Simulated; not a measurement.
Input file:

```
crystal:
  lattice:
    - [2.86637827, -5.24854972, 0.0]
    - [2.86637827, 5.24854972, 0.0]
    - [0.0, 0.0, 4.74143888]
  atoms:
    - { symbol: Ti, position: [0.17906755, 0.82093245, 0.75] }
    - { symbol: Ti, position: [0.82093245, 0.17906755, 0.25] }
    - { symbol: Ti, position: [0.16798949, 0.31440417, 0.75] }
    - { symbol: Ti, position: [0.31440417, 0.16798949, 0.25] }
    - { symbol: Ti, position: [0.83201051, 0.68559583, 0.25] }
    - { symbol: Ti, position: [0.68559583, 0.83201051, 0.75] }
    - { symbol: Sn, position: [0.66730007, 0.33269993, 0.75] }
    - { symbol: Sn, position: [0.33269993, 0.66730007, 0.25] }
basis:
  ecutwfc: 420
kpoints:
  mp_grid: { grid: [8, 8, 8] }
hamiltonian:
  xc: pbesol
scf:
  occupations: { method: gaussian, width: 0.1 }
output:
  forces: true
  stress: true
  eigenvalues: true
  write_density: true
  write_potential: true
  elf: true
  volumetric_format: npy
relax:
  adjacent_minimum: "off"
  f_tol: 0.005
  max_steps: 80
  cell: { stress_tol: 0.05 }
```

Run with:

```sh
dft run input.yaml --threads 2 --pin off --max-ram 5120MiB --backend cpu --events-out ev --progress --plain --runs-dir out
```

Below, planes, directions and counts refer to the conventional cell (a = 5.69 Å, b = 10.39 Å, c = 4.69 Å, α = 90.00°, β = 90.00°, γ = 90.00°).

The fields are those of the run's last geometry, not of the input's.

Space group Cmcm; a cell that goes back to a database of computed crystals (as listed there, or changed since), not necessarily the ambient phase; computed without spin polarisation.

Method: DFT PBEsol, scalar-relativistic, plane waves, PAW.

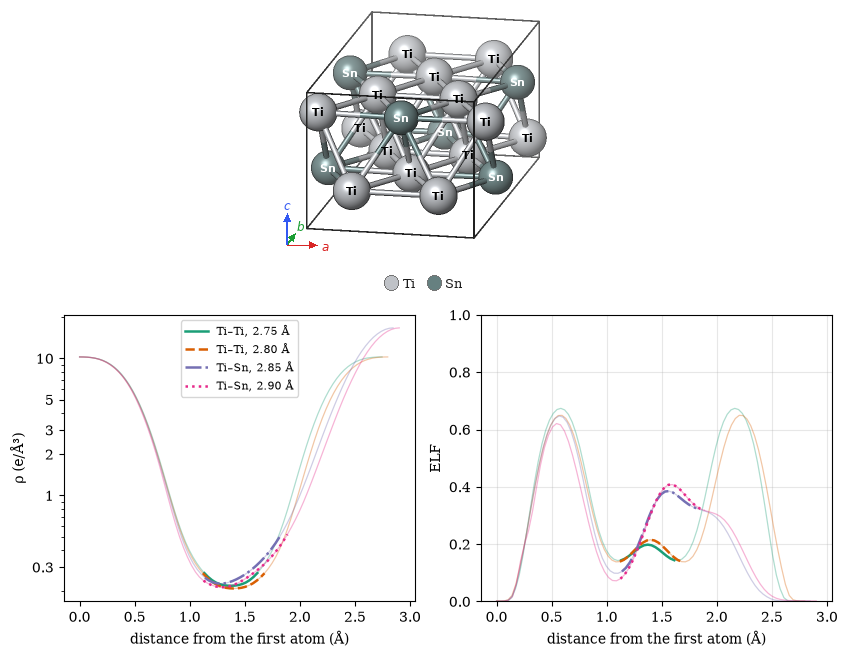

Ti$_{3}$Sn. Valence charge density (pseudo) and ELF along straight lines between neighbouring atoms. Thin, pale parts lie inside the atomic spheres. The structure is drawn too.

Core electrons are frozen (PAW), and the valence fields are smoothed inside the atomic spheres.

**Compare the contacts.**

Ti–Ti (2.75 Å): the density is about 0.22 e/Å³ at the midpoint; the ELF is about 0.20 at the midpoint; no shared electron pair shows on this line.
Ti–Ti (2.80 Å): ρ is about 0.21 e/Å³ halfway; the ELF is about 0.20 at the midpoint; no localised pair shows between them.
Ti–Sn (2.85 Å): ρ is about 0.24 e/Å³ halfway; the ELF is about 0.35 at the midpoint.
Ti–Sn (2.90 Å): the density is about 0.23 e/Å³ at the midpoint; the ELF is about 0.35 at the midpoint.

Timing: a run of the PBEsol cell relaxation behind this (8 atoms in its input) took 3.8 min (wall time) on 2 threads of Intel Xeon Platinum 8259CL (Skylake/Cascade Lake), with a peak memory of 0.98 GiB. The host was shared with other jobs. The program was a development build.
